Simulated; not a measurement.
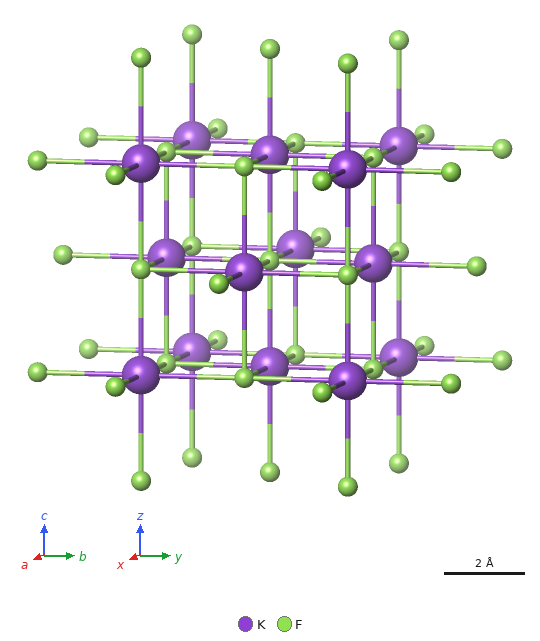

Energy scan for solid KF (Fm-3m), in which the cell is strained equally along x and y and separately along z, with the atoms kept at their fractional coordinates. x, y and z are the Cartesian axes of the input. The picture shows the reference cell. The picture is a ball-and-stick view of the conventional cell (4 times the calculation's cell), seen slightly off an axis. Lengths and directions refer to the drawn axes.

Theory: DFT r2SCAN, scalar-relativistic, plane waves, PAW. (plane-wave cutoff 500 eV; k-point mesh 8 × 8 × 8; occupations gaussian; smearing width 0.05 eV; no spin polarisation). Energies (free energies at the smearing named) are counted from the cell as listed in its source, which wasn't relaxed.

Input
```yaml
crystal:
  lattice:
    - [0.0, 2.6735, 2.6735]
    - [2.6735, 0.0, 2.6735]
    - [2.6735, 2.6735, 0.0]
  atoms:
    - { symbol: K, position: [0.0, 0.0, 0.0] }
    - { symbol: F, position: [0.5, 0.5, 0.5] }
basis:
  ecutwfc: 500
kpoints:
  mp_grid: { grid: [8, 8, 8] }
hamiltonian:
  xc: r2scan
scf:
  occupations: { method: gaussian, width: 0.05 }
output:
  forces: true
  stress: true
  eigenvalues: true
```

Launched with:
```bash
dft run input.yaml --threads 1 --pin off --max-ram 2560MiB --backend cpu --events-out ev --progress --plain --runs-dir out
```

**What energies does the calculation give on a grid with rows −0.050, −0.025, 0.000, 0.025, 0.050 and columns −0.050, −0.025, 0.000, 0.025, 0.050 (strain along x and y; strain along z)?**

Rows: strain along x and y; columns: strain along z; values in meV/atom.

```
        −0.050  −0.025  0.000  0.025  0.050
−0.050    44.5    30.9   25.2   25.1   28.9
−0.025    18.5     7.3    3.8    5.7   11.5
 0.000    10.2     1.3    0.0    4.0   11.6
 0.025    14.7     8.1    8.9   14.9   24.4
 0.050    28.4    24.0   26.9   34.9   46.2
```

In pairs of (strain along x and y; strain along z): the lowest computed point lies at (0.000, 0.000) (0.0 meV/atom), the highest at (0.050, 0.050) (46.2 meV/atom). The valley is tilted: raising the in-plane strain is made harder by raising the strain along z (cross term 0.25 of the geometric mean of the two curvatures). Over the ranges scanned the energy rises more along the first axis, the in-plane strain. The pressure runs from −3.8 GPa at (0.050, 0.050) to 6.8 GPa at (−0.050, −0.050).

As a map, interpolated between the computed points (dots):

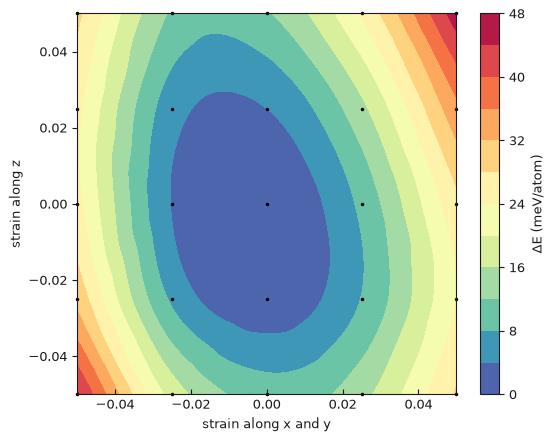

Run times: 25 of the runs behind this (r2SCAN single point; inputs of 2 atoms) needed 2.3 to 5.3 s of wall time each (median 4.3 s), on one thread of Arm Neoverse V1. The hosts were shared with other jobs. The program was a development build.
